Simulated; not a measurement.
ZrSeS (space group P3m1, No. 156). Coordinates: the end point of a relaxation with DFT PBE, scalar-relativistic, plane waves, PAW.

```xyz
3
Lattice="3.7417 0.0000 0.0000 -1.8709 3.2404 0.0000 0.0000 0.0000 6.7936" Properties=species:S:1:pos:R:3 pbc="T T T"
Zr    1.8709    1.0801    0.0836
Se    0.0000    2.1603    5.2386
S     0.0000    0.0000    1.4714
```

Bonds are taken as S–Zr below 2.9 Å and Se–Zr below 3.1 Å; no other contact counts. Simplification: prune 0- and 1-connected atoms, fold 2-connected ones into links.

Derive the underlying net.

The result is a binodal (3,6)-connected, two-periodic (layers) net: Se and S are 3-connected nodes; Zr is a 6-connected node, in the ratio 2:1. It is the kgd net, known from the layers of CdI2 (1T type). The layers lie parallel to (001).

| node | links | point symbol | coordination sequence |
| --- | --- | --- | --- |
| Se and S | 3 | 4³ | 3 12 9 24 15 36 21 48 27 60 |
| Zr | 6 | 4⁶·6⁶·8³ | 6 6 18 12 30 18 42 24 54 30 |

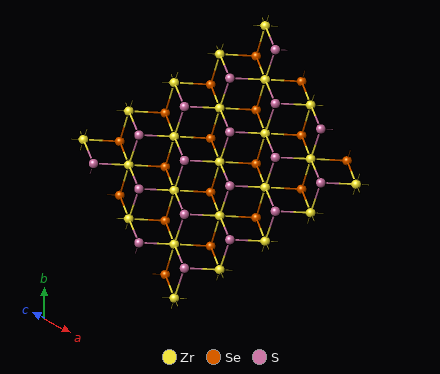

Nodes are coloured by element. One layer is drawn. Edges to nodes outside the piece are drawn as stubs.

Cost: a run of the PBE cell relaxation behind this (3 atoms in its input) needed 2.9 min (wall time) on one thread (processor not recorded). The program was a development build.
